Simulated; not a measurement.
# A series of single points on Ni

System: Ni (I4/mmm, 1 atom in the cell).
Method: DFT PBEsol, scalar-relativistic, plane waves, PAW, spin-polarised.

The 8 runs differ only in the geometry, by a strain of the cell at fixed fractional positions. Against run 5, the strain is εyy = η. The structure derives from a Materials Project entry.

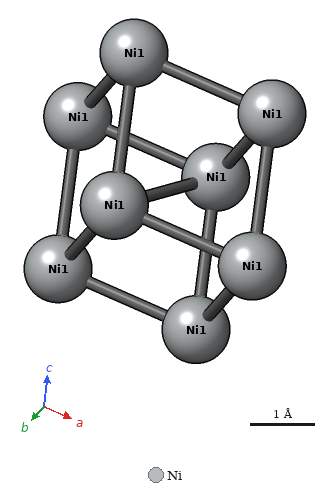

Figure 1. The structure of run 5 (ball-and-stick view of the cell of the calculation, seen at an oblique angle; atoms are numbered from 1 in the order of the input).

## Input of run 5
```yaml
crystal:
  lattice:
    - [-1.38371547, 1.4356048001, 1.38371547]
    - [1.38371547, -1.4356048001, 1.38371547]
    - [1.38371547, 1.4356048001, -1.38371547]
  atoms:
    - { symbol: Ni, position: [0.0, 0.0, 0.0], spin: 0.5 }
basis:
  ecutwfc: 420
kpoints:
  mp_grid: { grid: [24, 24, 24] }
hamiltonian:
  xc: pbesol
scf:
  occupations: { method: gaussian, width: 0.15 }
output:
  forces: true
  stress: true
  eigenvalues: true
  populations: true
magnetization:
  spin_polarized: true
```

Command:
```bash
dft run input.yaml --threads 1 --pin off --max-ram 2560MiB --backend cpu --events-out ev --progress --plain --runs-dir out
```

Lattice vectors (Å) and fractional positions of run 5:
```
  -1.383715    1.435605    1.383715
   1.383715   -1.435605    1.383715
   1.383715    1.435605   -1.383715
Ni  0.000000  0.000000  0.000000
```

Run 7 differs from it as follows:
```diff
-    - [-1.38371547, 1.4356048001, 1.38371547]
-    - [1.38371547, -1.4356048001, 1.38371547]
-    - [1.38371547, 1.4356048001, -1.38371547]
+    - [-1.38371547, 1.5652589397, 1.38371547]
+    - [1.38371547, -1.5652589397, 1.38371547]
+    - [1.38371547, 1.5652589397, -1.38371547]
```

## Results, with one run withheld

| run | strain parameter η (%) | free energy per atom, from the lowest run given (meV) | pressure (GPa) |
| --- | --- | --- | --- |
| 1 | −18.0723 | 178.91 | 49.22 |
| 2 | −14.4578 | 75.41 | 31.11 |
| 3 | −10.8434 | 21.71 | 17.03 |
| 4 | −7.2289 | 0.00 | 5.98 |
| 5 | 0.0000 | 12.15 | −9.74 |
| 6 | 3.6145 | 36.56 | −15.40 |
| 7 | 9.0313 | ? | ? |
| 8 | 10.8434 | 113.02 | −23.69 |

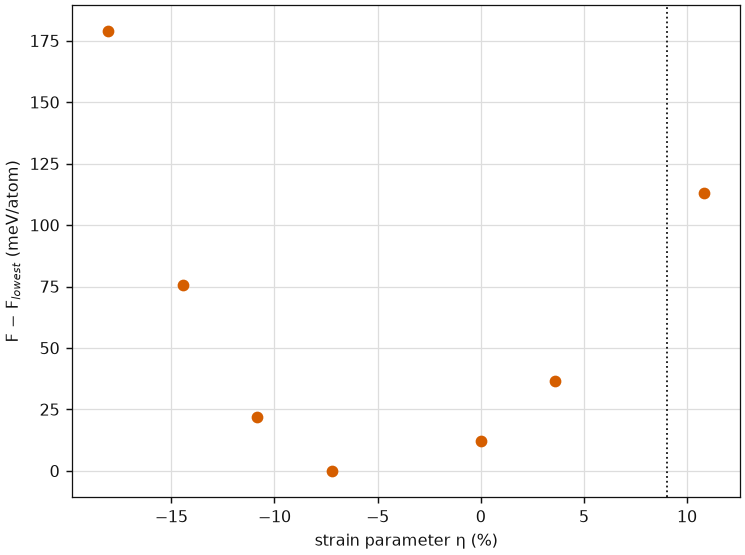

Figure 2. Free energy per atom of the runs given; the dotted line marks run 7.

What should run 7 give?

A cubic polynomial in the coordinate, fitted to the 7 runs given, misses them by at most 5.22 meV per atom. With x = η + 5.1635, it reads F = −8.1433 − 0.023396 x + 0.82147 x² − 0.021911 x³ (meV per atom). At run 7 it gives 94.38 meV per atom, and the run itself gives 90.66. The fit has its minimum at η = −5.1493 %.

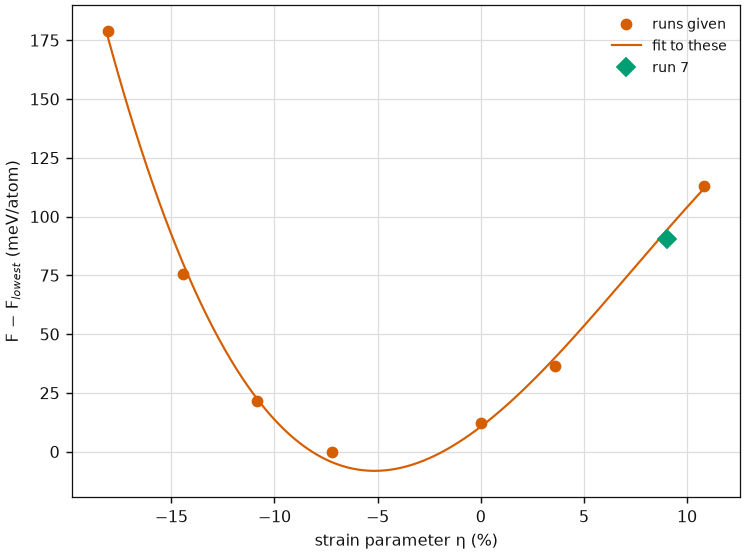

Figure 3. The fit and the withheld run.

## Output, shortened to warnings, some set-up lines, iterations and results (run 7)
```
Basis set: ecut = 420 eV, 241 PW (Γ), exchange–correlation on 36×36×36 points (8 copies of the dense FFT grid, shifted against one another)
Symmetry: 16 space group operations
k-points: 1063 of 13824
Initial density: superposition of atomic densities (chi_scale 0.1, normalization cell)
[...]
SCF iter   1: F=—  HF=-5804.163418 eV  |F-HF|=—  |Δ(HF+E_count)|=         —  Δρ=1.03e-1 (↑2.30e-2 ↓1.03e-1)  dr2=5.50e-1  dr2_m=4.12e-1  M=0.804 μB ∫|m|=0.853 μB  β_m=0.30  …
SCF iter   2: F=—  HF=-5804.021829 eV  |F-HF|=—  |Δ(HF+E_count)|=   1.42e-1  Δρ=6.70e-2 (↑6.70e-2 ↓1.18e-2)  dr2=2.82e-1  dr2_m=1.22e-1  M=0.726 μB ∫|m|=0.783 μB  β_m=0.29  …
SCF iter   3: F=—  HF=-5804.289617 eV  |F-HF|=—  |Δ(HF+E_count)|=   2.68e-1  Δρ=3.25e-2 (↑3.25e-2 ↓2.19e-2)  dr2=9.46e-3  dr2_m=7.77e-2  M=0.729 μB ∫|m|=0.791 μB  β_m=0.45  …
SCF iter   4: F=—  HF=-5804.709989 eV  |F-HF|=—  |Δ(HF+E_count)|=   4.20e-1  Δρ=1.22e-2 (↑1.00e-2 ↓1.22e-2)  dr2=3.67e-2  dr2_m=5.23e-4  M=0.669 μB ∫|m|=0.746 μB  β_m=0.74  …
SCF iter   5: F=—  HF=-5804.779700 eV  |F-HF|=—  |Δ(HF+E_count)|=   6.97e-2  Δρ=7.24e-3 (↑4.61e-3 ↓7.24e-3)  dr2=9.88e-3  dr2_m=2.64e-4  M=0.642 μB ∫|m|=0.725 μB  β_m=0.87  …
SCF iter   6: F=—  HF=-5804.783170 eV  |F-HF|=—  |Δ(HF+E_count)|=   3.47e-3  Δρ=1.11e-3 (↑2.66e-4 ↓1.11e-3)  dr2=5.51e-5  dr2_m=4.98e-5  M=0.634 μB ∫|m|=0.718 μB  β_m=0.94  …
SCF iter   7: F=—  HF=-5804.783186 eV  |F-HF|=—  |Δ(HF+E_count)|=   1.64e-5  Δρ=2.39e-4 (↑2.39e-4 ↓2.10e-4)  dr2=1.46e-5  dr2_m=2.14e-7  M=0.634 μB ∫|m|=0.717 μB  β_m=0.82  …
SCF iter   8: F=—  HF=-5804.783190 eV  |F-HF|=—  |Δ(HF+E_count)|=   3.18e-6  Δρ=5.17e-5 (↑9.64e-6 ↓5.17e-5)  dr2=1.62e-7  dr2_m=8.26e-8  M=0.634 μB ∫|m|=0.717 μB  β_m=0.91  …
SCF iter   9: F=—  HF=-5804.783190 eV  |F-HF|=—  |Δ(HF+E_count)|=   6.05e-9  Δρ=1.98e-5 (↑8.54e-6 ↓1.98e-5)  dr2=5.53e-8  dr2_m=4.36e-9  M=0.634 μB ∫|m|=0.717 μB  β_m=0.95  …
SCF iter  10: F=-5804.783190 eV  HF=-5804.783190 eV  |F-HF|=5.73e-11  |Δ(HF+E_count)|=   5.59e-9  Δρ=9.08e-7 (↑1.67e-7 ↓9.08e-7)  dr2=7.12e-11  dr2_m=1.62e-11  M=0.634 μB …
SCF 1 converged in 10 iterations: F = -5804.783190 eV  dr2 = 7.12e-11
SCF converged after 10 iterations
Magnetization: 0.6336 μB (9.3168 up, 8.6832 down)
Absolute magnetization: 0.7172 μB (∫|ρ↑−ρ↓|, with the PAW one-centre terms)
Spin contamination: 0.0073 ħ² per cell (⟨S²⟩ above its minimum at these occupations)
Per-site moments (μB) at R_I (Å): [(0.6711680238513379, 1.0336703951579502)]
Free energy (F): -5804.783190 eV
Harris-Foulkes:  -5804.783190 eV  (|F-HF|=5.73e-11)
Internal energy: -5804.760055 eV  (E = F + TS)
E sigma→0 (E₀):  -5804.771622 eV
Entropy (-TS):   -0.023135 eV (-23.135 meV/atom)
Fermi energy:    15.827948 eV
--- Per-component energies (eV) ---
  E_band       = -319.687697
  E_kinetic    = 280.656638
  E_local      = -3595.913962  (includes V_loc(G=0)·N_el)
  E_nonlocal   = 637.962161
  E_hartree    = 1495.383574
  E_xc         = -83.318696
  E_vxc        = -107.785015  (∫ρ·V_xc dr)
  E_paw        = -1595.988935  (= ΣΔE_a)
  E_vpaw       = -525.374539  (= ΣTr[D̂ρ^β])
  E_aug_tail   = 0.000519  (compensation charges beyond the density's cutoff)
  E_ewald      = -2943.738643
  E_core_change = 0.197289  (= ΣΔE_core)
  E_smearing   = -0.023135  (= −TS)
  E_closure    = -0.000000  (closes the sum)
  Σ components = -5804.783190   (vs F -5804.783190, Δ=0.00e0)
--- Forces (eV/Å), atoms counted from 1 ---
  atom   1  Ni     0.00000000     0.00000000     0.00000000
  max |Σ_I F_I| component: 1.23e-31 eV/Å
--- Stress (GPa, compression-positive) ---
      -24.326881       0.000000       0.000000
        0.000000     -17.145606      -0.000000
        0.000000      -0.000000     -24.326881
  P = ⅓ Tr σ = -21.9331 GPa (-219.331 kbar)
--- Löwdin populations: 1 site ---
  site symbol       q [e]    m [muB]
     0     Ni     17.7752     0.6640
  spilling = 0.012492 (of n_electrons = 18.000000)
```

Time and hardware: 8 timed runs behind this (PBEsol single point) needed 31 to 43 s of wall time each (median 34 s), on one thread of Intel Xeon at 2.7 GHz. The hosts were shared with other jobs. The program was a development build.
